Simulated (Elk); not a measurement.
## Run report: MgBr$_{2}$, density-of-states calculation (part 1 of 2)

MgBr$_{2}$ (P-3m1, 3 atoms in the cell), computed with DFT, PBEsol, all-electron APW+lo, Dirac cores, scalar-relativistic bands, no spin polarisation (Elk 11.2.3 (patched build)).

The structure derives from an entry of the Crystallography Open Database.

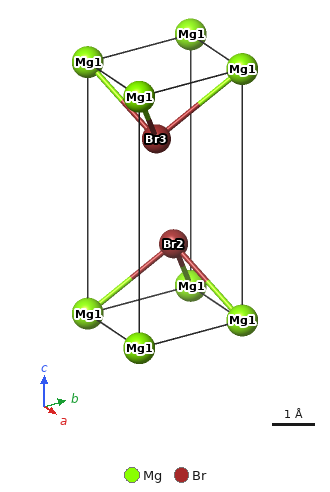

Figure 1. The structure (ball-and-stick view of the cell of the calculation, seen slightly off an axis; atoms are numbered from 1 in the order of the input). An atom can appear more than once, as a periodic image. Near neighbours in the periodic cell (some may lie outside the picture): Mg has 6 Br at 2.70 Å; Br has 3 Mg at 2.70 Å.

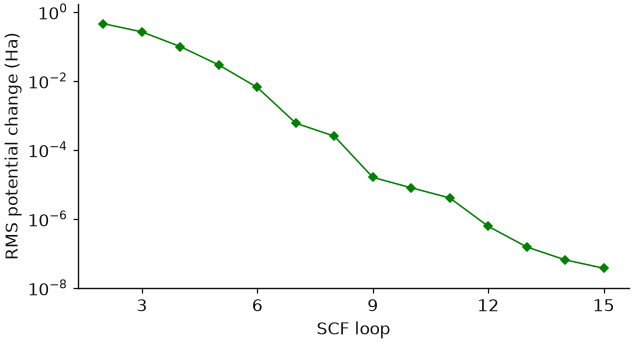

Figure 2. Convergence of the self-consistent field: RMS potential change against the SCF loop. The residual falls at every step.

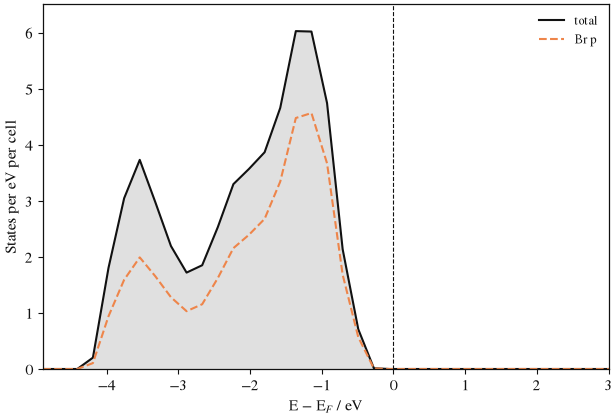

Figure 3. Density of states (resolved by atom and angular momentum inside the muffin-tin spheres), with energies from the Fermi level.

The input that produced these results follows, with the program's output.

## The input (elk.in)
```
tasks
  0
  10

xctype
  22

rgkmax
  7.0

gmaxvr
  12.0

lmaxapw
  8

lmaxo
  6

lmaxi
  3

nrmtscf
  1.5

nempty
  10

epspot
  1e-06

epsengy
  1e-05

maxscl
  120

lradstp
  4

swidth
  0.001

sppath
  './'

avec
  7.19985653482 0.00000000000 0.00000000000
  -3.59992826741 6.23525866273 0.00000000000
  0.00000000000 0.00000000000 11.82968554016

atoms
  2
  'Mg.in'
  1
  0.000000000000 0.000000000000 0.000000000000   0.000 0.000 0.000
  'Br.in'
  2
  0.333333333000 0.666666667000 0.250000000000   0.000 0.000 0.000
  0.666666667000 0.333333333000 0.750000000000   0.000 0.000 0.000

ngridk
  6 6 4

wplot
  150 100 1
  -0.45 0.75
```

## Species file Mg.in
```
 'Mg'                                       : spsymb
 'magnesium'                                : spname
  -12.0000                                  : spzn
   44305.30466                              : spmass
  0.577350E-06    2.3100    43.7580    400    : rminsp, rmt, rmaxsp, nrmt
   5                                        : nstsp
   1   0   1   2.00000  T                   : nsp, lsp, ksp, occsp, spcore
   2   0   1   2.00000  F
   2   1   1   2.00000  T
   2   1   2   4.00000  T
   3   0   1   2.00000  F
   1                                        : apword
    0.1500   0  F                           : apwe0, apwdm, apwve
   0                                        : nlx
  4    : nlorb
   0   2                                    : lorbl, lorbord
    0.1500   0  F                           : lorbe0, lorbdm, lorbve
    0.1500   1  F
   1   2                                    : lorbl, lorbord
    0.1500   0  F                           : lorbe0, lorbdm, lorbve
    0.1500   1  F
   0   2                                    : lorbl, lorbord
    0.1500   0  F                           : lorbe0, lorbdm, lorbve
   -2.9139   0  T
   2   2
    0.3000   0  F
    0.3000   1  F
```

## Species file Br.in
```
 'Br'                                       : spsymb
 'bromine'                                  : spname
  -35.0000                                  : spzn
   145656.0816                              : spmass
  0.338062E-06    2.5200    34.9262    500    : rminsp, rmt, rmaxsp, nrmt
  12                                        : nstsp
   1   0   1   2.00000  T                   : nsp, lsp, ksp, occsp, spcore
   2   0   1   2.00000  T
   2   1   1   2.00000  T
   2   1   2   4.00000  T
   3   0   1   2.00000  T
   3   1   1   2.00000  T
   3   1   2   4.00000  T
   3   2   2   4.00000  F
   3   2   3   6.00000  F
   4   0   1   2.00000  F
   4   1   1   2.00000  F
   4   1   2   3.00000  F
   1                                        : apword
    0.1500   0  F                           : apwe0, apwdm, apwve
   0                                        : nlx
   5                                        : nlorb
   0   2                                    : lorbl, lorbord
    0.1500   0  F                           : lorbe0, lorbdm, lorbve
    0.1500   1  F
   1   2                                    : lorbl, lorbord
    0.1500   0  F                           : lorbe0, lorbdm, lorbve
    0.1500   1  F
   2   2                                    : lorbl, lorbord
    0.1500   0  F                           : lorbe0, lorbdm, lorbve
    0.1500   1  F
   2   2                                    : lorbl, lorbord
    0.1500   0  F                           : lorbe0, lorbdm, lorbve
   -2.4430   0  T
   0   2                                    : lorbl, lorbord
    0.1500   0  F                           : lorbe0, lorbdm, lorbve
   -0.7453   0  T
```

Launch command:
```bash
OMP_NUM_THREADS=1 elk
```

## Standard output
```
┌─────────────────────────────────┐
│ Elk code version 11.2.3 started │
└─────────────────────────────────┘

Info(readinput): the functional depends on the density's gradient
 twice the muffin-tin radial points are taken where nrmtscf is not given

┌──────────────────┐
│ Current task : 0 │
└──────────────────┘

Warning(gndstate): the lowest level lies among the core levels :   -2.689435483      -1.471177054
 is it the species file's wish, or a core state in the basis a second time?

Warning(gndstate): core states of species 1 leak from the muffin-tin :   0.1339076131E-01

┌───────────────────┐
│ Current task : 10 │
└───────────────────┘

Info(writedos):
 Total density of states written to TDOS.OUT

 Partial density of states written to PDOS_Sss_Aaaaa.OUT
 for all species and atoms

 Spin-quantisation axis :    0.000000000       0.000000000       1.000000000

 Eigenvalues of a random matrix symmetrised with the site
 symmetries in the Yₗₘ basis written to ELMIREP.OUT for all
 species and atoms. Degenerate eigenvalues correspond to
 irreducible representations of each site symmetry group

 Interstitial density of states written to IDOS.OUT

 Fermi energy is at zero in plots

 DOS units are states/Hartree/unit cell

┌──────────────────┐
│ Elk code stopped │
└──────────────────┘
```

## INFO.OUT (set-up, first and last loops)
```
┌─────────────────────────┐
│ Elk code version 11.2.3 │
└─────────────────────────┘

All units are atomic (Hartree, Bohr, etc.)

┌─────────────────────────────────────────────────┐
│ Ground-state run starting from atomic densities │
└─────────────────────────────────────────────────┘

Lattice vectors :
   7.199856535       0.000000000       0.000000000
  -3.599928267       6.235258663       0.000000000
   0.000000000       0.000000000       11.82968554

Reciprocal lattice vectors :
  0.8726820148      0.5038431962      -0.000000000
   0.000000000       1.007686392       0.000000000
   0.000000000      -0.000000000      0.5311371368

Unit cell volume      :    531.0696924
Brillouin zone volume :   0.4670765758

Muffin-tin inner radius fraction :   0.1000000000E-01

Nuclei treated as point charges

Species : 1 (Mg)
 parameters loaded from : Mg.in
 name : magnesium
 nuclear charge    :   -12.00000000
 electronic charge :    12.00000000
 atomic mass :    44305.30466
 muffin-tin radius :    2.310000000
 number of radial points in muffin-tin :    597
 inner part over the whole radius :   0.9962422891E-02
 number on inner part of muffin-tin    :    421
 approximate nuclear radius :   0.5710277704E-04
 number of mesh points to nuclear radius :    192
 atomic positions (lattice), magnetic fields (Cartesian) :
  1 :   0.00000000  0.00000000  0.00000000    0.00000000  0.00000000  0.00000000

Species : 2 (Br)
 parameters loaded from : Br.in
 name : bromine
 nuclear charge    :   -35.00000000
 electronic charge :    35.00000000
 atomic mass :    145656.0816
 muffin-tin radius :    2.520000000
 number of radial points in muffin-tin :    749
 inner part over the whole radius :   0.9217339709E-02
 number on inner part of muffin-tin    :    533
 approximate nuclear radius :   0.7858070945E-04
 number of mesh points to nuclear radius :    271
 atomic positions (lattice), magnetic fields (Cartesian) :
  1 :   0.33333333 -0.33333333  0.25000000    0.00000000  0.00000000  0.00000000
  2 :  -0.33333333  0.33333333 -0.25000000    0.00000000  0.00000000  0.00000000

Total number of atoms per unit cell :    3
Total muffin-tin volume :    185.6991522
 ratio of muffin-tin to unit cell volume :   0.3496700242

Spin treatment :
 spin-unpolarised

Number of Bravais lattice symmetries :   24
Number of crystal symmetries         :   12
Crystal has inversion symmetry
Real symmetric eigensolver will be used

k-point grid :      6     6     4
k-point offset :    0.000000000       0.000000000       0.000000000
k-point set is reduced with full crystal symmetry group
Total number of k-points :       24

Muffin-tin radius times maximum |G+k| :    7.000000000
 using average radius
Maximum |G+k| for APW functions       :    2.857142857
Maximum (1/2)|G+k|²                   :    4.081632653
Maximum |G| for potential and density :    12.00000000
Constant for pseudocharge density :    8
 order of it for each species :   15  15
 order of it for pair densities of each species (exact exchange by exxq0 0: 15) :    8  10
Radial integration step length :    4

G-vector grid sizes :     28    28    48
Number of G-vectors :    15531

Maximum angular momentum used for
 APW functions            :    8
 outer part of muffin-tin :    6
 inner part of muffin-tin :    3

Total nuclear charge    :   -82.00000000
Total core charge       :    44.00000000
Total valence charge    :    38.00000000
Total excess charge     :    0.000000000
Total electronic charge :    82.00000000

Effective Wigner radius, rₛ :    1.156333263

Number of empty states         :     30
Total number of valence states :     50
Total number of core states    :     44

Third-order local-orbitals added for an l without core states : T
Total number of local-orbitals :     55

Exchange-correlation functional :     22     0     0
 PBEsol, Phys. Rev. Lett. 100, 136406 (2008)
 gradient requirement :    1
 generalised gradient approximation (GGA)

Smearing type :    3
 Fermi-Dirac
Smearing width :   0.1000000000E-02
Effective electronic temperature (K) :    315.7750248

Mixing type :    3
 Broyden mixing, J. Phys. A: Math. Gen. 17, L317 (1984)

Kohn-Sham potential initialised from atomic data

┌──────────────────────────────┐
│ Self-consistent loop started │
└──────────────────────────────┘

┌─────────────────┐
│ Loop number : 1 │
└─────────────────┘

Energies :
 Fermi                       :    -0.59028622715856E-01
 sum of occupied eigenvalues :     -3143.5633406097
 electron kinetic            :      5540.7768480076
 core electron kinetic       :      5048.5894733146
 Coulomb                     :     -10753.998508447
 Coulomb potential           :     -8417.5452923000
 nuclear-nuclear             :     -617.71237703933
 electron-nuclear            :     -11865.568072678
 Hartree                     :      1729.2819412702
 Madelung                    :     -6545.2258622972
 xc potential                :     -266.79489631730
 exchange                    :     -192.69415132316
 correlation                 :     -4.4478701354902
 electron entropic           :    -0.21618140934569E-11
 total energy                :     -5410.3636818982

Charges :
 core                        :    44.00000000
 valence                     :    38.00000000
 interstitial                :    3.735701062
 muffin-tins (core leakage)
  species : 1 (Mg)
   atom 1                    :    10.47781448     (  0.1482529958E-01)
  species : 2 (Br)
   atom 1                    :    33.89324223     (  0.8739943773E-05)
   atom 2                    :    33.89324223     (  0.8739943773E-05)
 total in muffin-tins        :    78.26429894
 total calculated charge     :    81.98486729
 total charge                :    82.00000000
 error                       :   0.1513271281E-01
```

Time and hardware: the Elk run behind this (3 atoms in its input) needed 17 s of wall time on one thread of Arm Neoverse V2. The host was shared, so the time is rough.
